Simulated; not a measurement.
**Run report: Cs$_{2}$ZrI$_{6}$, band-structure calculation (part 2 of 2)**

The same run, continued: Cs$_{2}$ZrI$_{6}$ (Fm-3m, 9 atoms in the cell); DFT, r2SCAN+rVV10, plane waves, PAW, no spin polarisation; cutoff 500 eV, 4×4×4 k-mesh, Fermi–Dirac smearing of 0.03 eV. The structure derives from a Materials Project entry. The geometry comes from this level: r2scan-rvv10.

Geometry of the input (Å; fractional positions):
```
0.0000  5.8034  5.8034
5.8034  0.0000  5.8034
5.8034  5.8034  0.0000
Cs 0.2500  0.2500  0.2500
Cs 0.7500  0.7500  0.7500
Zr 0.0000  0.0000  0.0000
I  0.7532  0.2468  0.2468
I  0.2468  0.7532  0.7532
I  0.2468  0.7532  0.2468
I  0.7532  0.2468  0.7532
I  0.2468  0.2468  0.7532
I  0.7532  0.7532  0.2468
```

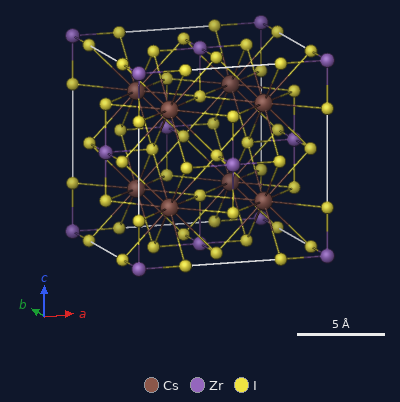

**Figure 1.** The input geometry (ball-and-stick view of the cell 4 times as large as that of the calculation, set on its symmetry axes, seen slightly off an axis).

Output, continued
```
  k-point 1: bands = ["-46.6367", "-40.0903", "-40.0902", "-40.0902", "-40.0897", "-40.0897", "-40.0887", "-40.0636", "-40.0636", "-40.0636", "-40.0630", "-40.0629", "-40.0629", "-40.0627", "-40.0627", "-40.0625", "-40.0620", "-40.0620", "-40.0620", "-40.0141", "-40.0139", "-40.0139", "-40.0139", "-40.0138", "-40.0138", "-40.0126", "-40.0126", "-40.0123", "-40.0123", "-40.0122", "-40.0118", "-23.8960", "-23.8960", "-23.8960", "-16.5110", "-16.5079", "-7.6418", "-7.1850", "-7.0909", "-7.0909", "-7.0000", "-7.0000", "-3.0544", "-3.0544", "-3.0210", "-3.0112", "-3.0112", "-2.9847", "0.9499", "1.9023", "2.0340", "2.0340", "2.0947", "2.2005", "2.2005", "2.6054", "2.6054", "3.3566", "3.3566", "3.6804", "3.7116", "4.2197", "4.2197", "4.2672", "4.2672", "4.3568", "6.6416", "6.6947", "6.6947", "8.9033", "8.9033", "9.5547"]
  k-point 2: bands = ["-46.6367", "-40.0904", "-40.0901", "-40.0901", "-40.0897", "-40.0897", "-40.0887", "-40.0634", "-40.0634", "-40.0634", "-40.0632", "-40.0631", "-40.0631", "-40.0625", "-40.0625", "-40.0624", "-40.0622", "-40.0622", "-40.0621", "-40.0140", "-40.0140", "-40.0138", "-40.0138", "-40.0138", "-40.0138", "-40.0125", "-40.0125", "-40.0124", "-40.0124", "-40.0121", "-40.0120", "-23.8960", "-23.8960", "-23.8960", "-16.5094", "-16.5094", "-7.5478", "-7.3120", "-7.0876", "-7.0876", "-7.0087", "-7.0087", "-3.0224", "-3.0224", "-3.0172", "-3.0172", "-2.9600", "-2.9595", "1.2261", "1.7310", "2.0099", "2.0099", "2.2504", "2.4021", "2.4021", "2.6605", "2.6605", "2.9404", "3.1315", "3.1315", "3.9290", "3.9685", "3.9685", "4.0995", "4.2008", "4.2008", "6.7011", "6.8012", "6.8012", "8.7625", "8.7625", "10.2097"]
  k-point 7: bands = ["-46.6367", "-40.0903", "-40.0902", "-40.0902", "-40.0898", "-40.0897", "-40.0886", "-40.0635", "-40.0635", "-40.0631", "-40.0629", "-40.0629", "-40.0628", "-40.0627", "-40.0627", "-40.0627", "-40.0625", "-40.0621", "-40.0621", "-40.0140", "-40.0139", "-40.0139", "-40.0139", "-40.0138", "-40.0138", "-40.0125", "-40.0125", "-40.0123", "-40.0123", "-40.0122", "-40.0120", "-23.8960", "-23.8960", "-23.8960", "-16.5093", "-16.5093", "-7.5035", "-7.3048", "-7.1147", "-7.1147", "-7.0462", "-6.9981", "-2.9966", "-2.9966", "-2.9877", "-2.9857", "-2.9711", "-2.9708", "1.5035", "1.5828", "2.0711", "2.0711", "2.2298", "2.4327", "2.4327", "2.5795", "2.6133", "3.2138", "3.2138", "3.4413", "3.4496", "3.5963", "3.5963", "3.8281", "4.0988", "4.0988", "6.8048", "6.8048", "7.0775", "8.2719", "8.8451", "10.9226"]
```

File rho_z.tsv
```
# z_ang	rho[e/angstrom^3]
# format = dft-planar-average/11
# lattice	0.000000000	5.803389410	5.803389410
# lattice	5.803389410	0.000000000	5.803389410
# lattice	5.803389410	5.803389410	0.000000000
# sites	9
# site	55	2.901694705	2.901694705	2.901694705
# site	55	8.705084114	8.705084114	8.705084114
# site	40	0.000000000	0.000000000	0.000000000
# site	53	2.864789314	5.803389410	5.803389410
# site	53	8.741989505	5.803389410	5.803389410
# site	53	5.803389410	2.864789314	5.803389410
# site	53	5.803389410	8.741989505	5.803389410
# site	53	5.803389410	5.803389410	2.864789314
# site	53	5.803389410	5.803389410	8.741989505
0.000000	1.801673e-1
0.113989	1.806942e-1
0.227979	1.817955e-1
0.341968	1.823169e-1
0.455957	1.816604e-1
0.569947	1.808553e-1
0.683936	1.821868e-1
0.797925	1.885047e-1
0.911915	2.018918e-1
1.025904	2.225831e-1
1.139893	2.526874e-1
1.253883	3.010794e-1
1.367872	3.789088e-1
1.481861	4.881992e-1
1.595851	6.168659e-1
1.709840	7.438335e-1
1.823829	8.472136e-1
1.937819	9.099957e-1
2.051808	9.224962e-1
2.165797	8.828220e-1
2.279787	7.967876e-1
2.393776	6.777338e-1
2.507765	5.452261e-1
2.621755	4.211582e-1
2.735744	3.227174e-1
2.849733	2.547526e-1
2.963723	2.088670e-1
3.077712	1.729385e-1
3.191701	1.410879e-1
3.305691	1.133865e-1
3.419680	9.051403e-2
3.533669	7.224292e-2
3.647659	5.823883e-2
3.761648	4.801987e-2
3.875637	4.105211e-2
3.989627	3.703206e-2
4.103616	3.573471e-2
4.217605	3.703206e-2
4.331595	4.105211e-2
4.445584	4.801987e-2
4.559573	5.823883e-2
4.673563	7.224292e-2
4.787552	9.051403e-2
4.901541	1.133865e-1
5.015531	1.410879e-1
5.129520	1.729385e-1
5.243509	2.088670e-1
5.357499	2.547526e-1
5.471488	3.227174e-1
5.585477	4.211582e-1
5.699467	5.452261e-1
5.813456	6.777338e-1
5.927445	7.967876e-1
6.041435	8.828220e-1
6.155424	9.224962e-1
6.269413	9.099957e-1
6.383403	8.472136e-1
6.497392	7.438335e-1
6.611381	6.168659e-1
6.725371	4.881992e-1
6.839360	3.789088e-1
6.953349	3.010794e-1
7.067339	2.526874e-1
7.181328	2.225831e-1
7.295317	2.018918e-1
7.409307	1.885047e-1
7.523296	1.821868e-1
7.637285	1.808553e-1
7.751275	1.816604e-1
7.865264	1.823169e-1
7.979253	1.817955e-1
8.093243	1.806942e-1
```

File v_z.tsv
```
# z_ang	v_es[eV]	v_tot[eV]
# format = dft-planar-average/11
# xc	r2scan
# density_cutoff_ev	2500
# datasets	Cs=:simpson_from_first_knot:soft:shift=0	Zr=:simpson_from_first_knot:soft:shift=0	I=:simpson_from_first_knot:soft:shift=0
# lattice	0.000000000	5.803389410	5.803389410
# lattice	5.803389410	0.000000000	5.803389410
# lattice	5.803389410	5.803389410	0.000000000
# sites	9
# site	55	2.901694705	2.901694705	2.901694705
# site	55	8.705084114	8.705084114	8.705084114
# site	40	0.000000000	0.000000000	0.000000000
# site	53	2.864789314	5.803389410	5.803389410
# site	53	8.741989505	5.803389410	5.803389410
# site	53	5.803389410	2.864789314	5.803389410
# site	53	5.803389410	8.741989505	5.803389410
# site	53	5.803389410	5.803389410	2.864789314
# site	53	5.803389410	5.803389410	8.741989505
0.000000	5.571390e0	-1.171126e0
0.113989	5.589124e0	-1.196097e0
0.227979	5.636751e0	-1.282561e0
0.341968	5.697984e0	-1.454278e0
0.455957	5.746964e0	-1.693815e0
0.569947	5.740270e0	-1.977964e0
0.683936	5.606634e0	-2.387437e0
0.797925	5.293538e0	-3.006963e0
0.911915	4.818985e0	-3.808532e0
1.025904	4.262659e0	-4.705118e0
1.139893	3.727141e0	-5.595667e0
1.253883	3.300926e0	-6.396823e0
1.367872	3.031460e0	-7.043702e0
1.481861	2.923983e0	-7.469588e0
1.595851	2.952525e0	-7.681379e0
1.709840	3.069656e0	-7.748686e0
1.823829	3.217323e0	-7.721521e0
1.937819	3.340364e0	-7.654595e0
2.051808	3.402176e0	-7.587986e0
2.165797	3.396341e0	-7.520473e0
2.279787	3.349369e0	-7.433223e0
2.393776	3.312742e0	-7.268111e0
2.507765	3.348641e0	-6.967502e0
2.621755	3.515205e0	-6.479365e0
2.735744	3.855767e0	-5.728297e0
2.849733	4.390362e0	-4.725695e0
2.963723	5.106805e0	-3.532277e0
3.077712	5.951752e0	-2.180874e0
3.191701	6.831389e0	-8.005193e-1
3.305691	7.634005e0	4.644773e-1
3.419680	8.275086e0	1.565291e0
3.533669	8.736480e0	2.447334e0
3.647659	9.058986e0	3.128575e0
3.761648	9.286044e0	3.702227e0
3.875637	9.437349e0	4.156093e0
3.989627	9.523962e0	4.432897e0
4.103616	9.552109e0	4.524055e0
4.217605	9.523962e0	4.432897e0
4.331595	9.437349e0	4.156093e0
4.445584	9.286044e0	3.702227e0
4.559573	9.058986e0	3.128575e0
4.673563	8.736480e0	2.447334e0
4.787552	8.275086e0	1.565291e0
4.901541	7.634005e0	4.644773e-1
5.015531	6.831389e0	-8.005193e-1
5.129520	5.951752e0	-2.180874e0
5.243509	5.106805e0	-3.532277e0
5.357499	4.390362e0	-4.725695e0
5.471488	3.855767e0	-5.728297e0
5.585477	3.515205e0	-6.479365e0
5.699467	3.348641e0	-6.967502e0
5.813456	3.312742e0	-7.268111e0
5.927445	3.349369e0	-7.433223e0
6.041435	3.396341e0	-7.520473e0
6.155424	3.402176e0	-7.587986e0
6.269413	3.340364e0	-7.654595e0
6.383403	3.217323e0	-7.721521e0
6.497392	3.069656e0	-7.748686e0
6.611381	2.952525e0	-7.681379e0
6.725371	2.923983e0	-7.469588e0
6.839360	3.031460e0	-7.043702e0
6.953349	3.300926e0	-6.396823e0
7.067339	3.727141e0	-5.595667e0
7.181328	4.262659e0	-4.705118e0
7.295317	4.818985e0	-3.808532e0
7.409307	5.293538e0	-3.006963e0
7.523296	5.606634e0	-2.387437e0
7.637285	5.740270e0	-1.977964e0
7.751275	5.746964e0	-1.693815e0
7.865264	5.697984e0	-1.454278e0
7.979253	5.636751e0	-1.282561e0
8.093243	5.589124e0	-1.196097e0
```

Key numbers

```tsv
quantity	value
outcome	converged
space group (tolerance 0.01 Å)	Fm-3m (225)
electrons treated	132
free energy	−60729.7540 eV
Fermi energy	5.511 eV
gap on the k-point mesh	2.01 eV
pressure	−0.03 GPa
largest force (length of the vector)	0.005 eV/Å
hardware	4 threads of Intel Xeon (Granite Rapids), 32 GiB of memory available, shared host
wall time	20 s (CPU time 72 s)
peak memory	2.7 GiB
```

Remarks

Spin-orbit coupling is left out, which matters for I.
